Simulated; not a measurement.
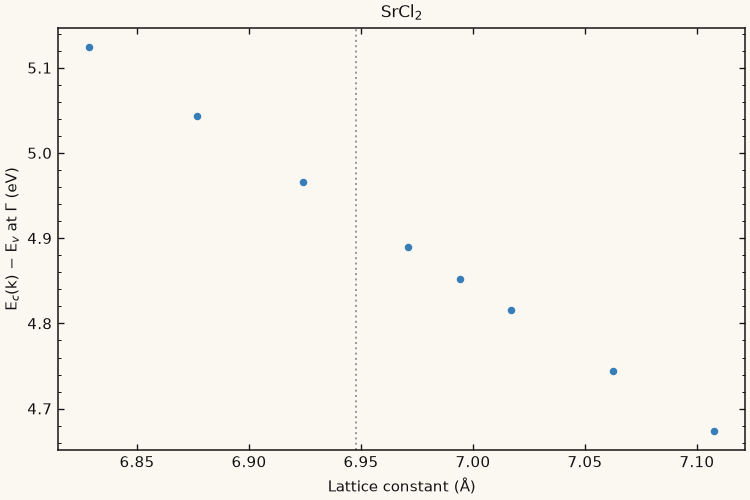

Lowest conduction level at Γ, counted from the valence-band top at X. One run is left out (dotted line).

System: fluorite-type SrCl2, space group Fm-3m, 3 atoms in the primitive cell. The cell is scaled uniformly. LDA, built-in PAW set, no spin polarisation, no spin-orbit coupling, 8×8×8 k mesh, 420 eV cutoff.

```
       cell  Γ (eV)  pressure (GPa)
a = 6.829 Å    5.12            −0.5
a = 6.877 Å    5.04            −1.4
a = 6.924 Å    4.97            −2.1
a = 6.971 Å    4.89            −2.8
a = 6.994 Å    4.85            −3.1
a = 7.017 Å    4.82            −3.4
a = 7.063 Å    4.74            −3.9
a = 7.108 Å    4.67            −4.3
```

> Fill in the row for a = 6.948 Å.

A fit through the other points against the logarithm of the volume gives 4.93 eV at Γ (a straight line). The run itself gives 4.93 eV, within 0.01 eV of the estimate.

> What is the deformation potential dE/d ln V?

A straight line against ln V has a slope of −3.8 eV at Γ.

The PAW data sets were made with another functional. LDA, GGA and most meta-GGA functionals understate gaps.

Time and hardware: 9 timed runs behind this (inputs of 3 atoms) took 3.1 to 17 s of wall time each (median 3.7 s), on one thread of Arm Neoverse V1 or Arm Neoverse V2. Launch command: `dft run input.yaml --threads 1 --pin off --max-ram 4096MiB --backend cpu --events-out ev --progress --plain --runs-dir out`. The hosts were shared, and the program was a development build.
